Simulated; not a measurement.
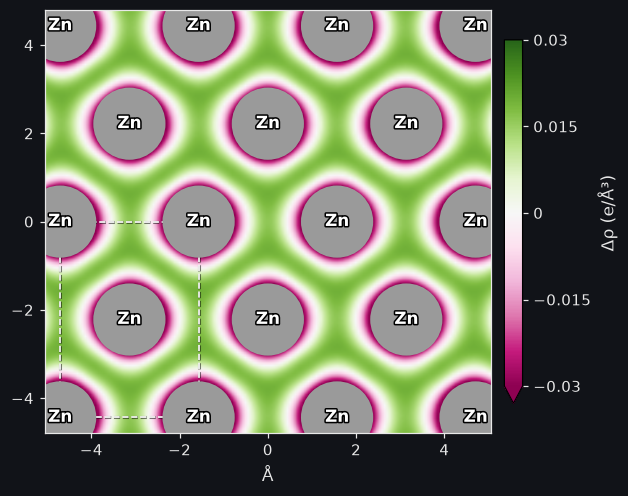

*Zn. Density of the crystal less the sum of free-atom densities: a map on the (011) plane of the conventional cell, with grey discs over the atomic cores. Cores are masked to 0.8 Å (Zn).*

Space group Im-3m; the calculation finds a residual pressure of about −8 GPa at this fixed cell. This isn't the usual form at ambient conditions. The cell comes from a database of computed structures, not from a measurement.

These are results of an electronic-structure code, DFT LDA, scalar-relativistic, plane waves, PAW, not measurements.

The plotted fields are those of the smooth pseudo-waves, so they aren't physical inside the PAW spheres.

The calculation's input:

```
crystal:
  lattice:
    - [-1.569037, 1.569037, 1.569037]
    - [1.569037, -1.569037, 1.569037]
    - [1.569037, 1.569037, -1.569037]
  atoms:
    - { symbol: Zn, position: [0.0, 0.0, 0.0] }
basis:
  ecutwfc: 420
  fft_grid_basis: typed
kpoints:
  mp_grid: { grid: [16, 16, 16] }
hamiltonian:
  xc: lda
  pseudopotentials: { kind: paw }
scf:
  occupations: { method: gaussian, width: 0.05 }
output:
  forces: true
  stress: true
  eigenvalues: true
  bader: true
  write_density: true
  volumetric_format: npy
  elf: true
```

Launched as:

```sh
dft run input.yaml --threads 1 --pin off --max-ram 2560MiB --backend cpu --events-out ev --progress --plain --runs-dir out
```

The picture shows the conventional cell (a = 3.14 Å, b = 3.14 Å, c = 3.14 Å, α = 90.00°, β = 90.00°, γ = 90.00°).

### Where does charge go when the atoms form this crystal?

Zn–Zn (2.72 Å): Δρ is +0.018 e/Å³ at the midpoint.
Over the whole cell, outside the masked cores, the largest gain, 0.02 e/Å³, lies 1.8 Å from a zinc nucleus, and the largest loss lies at the edge of the masked core of Zn.
The rearranged charge, half the integral of |Δρ|, is about 0.14 e an atom.

The run behind this took 10 s (wall time) on one thread of Arm Neoverse V1, with a peak memory of 0.29 GiB. The host was shared, and the program was a development build.
